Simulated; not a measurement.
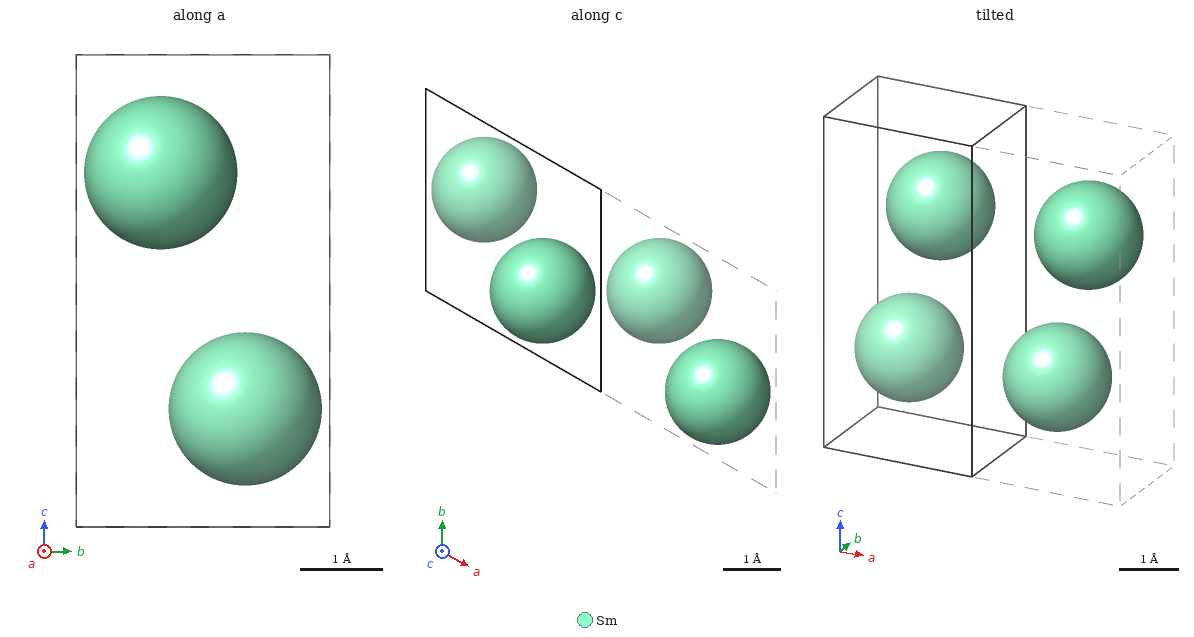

We look at a spheres-only model of the crystal along the a axis, along the c axis and slightly off an axis. The drawing covers 2×1×1 cells, and the solid lines enclose one conventional unit cell.

The element is samarium. The atoms follow space group P6_3/mmc (No. 194); the Bravais lattice is primitive hexagonal. The structure is of the kind named hexagonal close-packed (Mg type). The cell holds two atoms. About every Sm there are twelve Sm in an anticuboctahedral arrangement at about 3.6 Å.

It goes back to a structure as deposited in the Crystallography Open Database. The cell was then strained or its atoms displaced on purpose. The program was used for an electronic-structure calculation on it.

Time and hardware: the run behind this (2 atoms in its input) took 2.6 min (wall time) on one thread (processor not recorded). The program was a development build.
